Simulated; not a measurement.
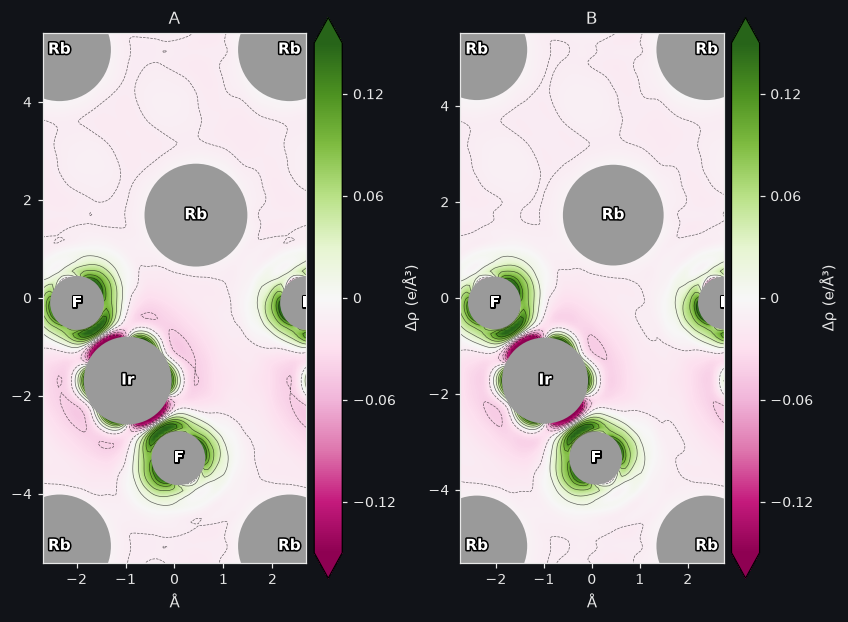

Rb2IrF6: deformation density on the (110) plane of the conventional cell at two volumes, with the same fractional coordinates and one colour scale. Grey discs cover the cores. Panel A has 94 % of the volume of panel B.

Space group P-3m1; not relaxed (largest force 0.7 eV/Å). It comes out metallic at this level (no spin, no Hubbard term), which in such compounds can be an artefact.

The calculation used an electronic-structure code, DFT PBE, scalar-relativistic, plane waves, PAW.

### What changes between the database cell and the scaled one?

From B to A, F–Rb goes from 2.95 to 2.89 Å, and Δρ at its midpoint stays at −0.009 e/Å³.
The pressure is 5 GPa in B and 11 GPa in A.
Bader charges in B: Rb +0.92, Ir +2.03 and F −0.64 e; in A: Rb +0.91, Ir +2.07 and F −0.65 e.
The rearranged charge is 0.22 e an atom in B and 0.21 e in A.
The scaled cell isn't relaxed: forces reach 1.8 eV/Å.

Time and hardware: of two timed runs behind this (inputs of 9 atoms), the shorter needed 30 s of wall time and the longer 31 s, on 2 threads of Arm Neoverse V2. The hosts were shared, so the times are rough. The program was a development build.
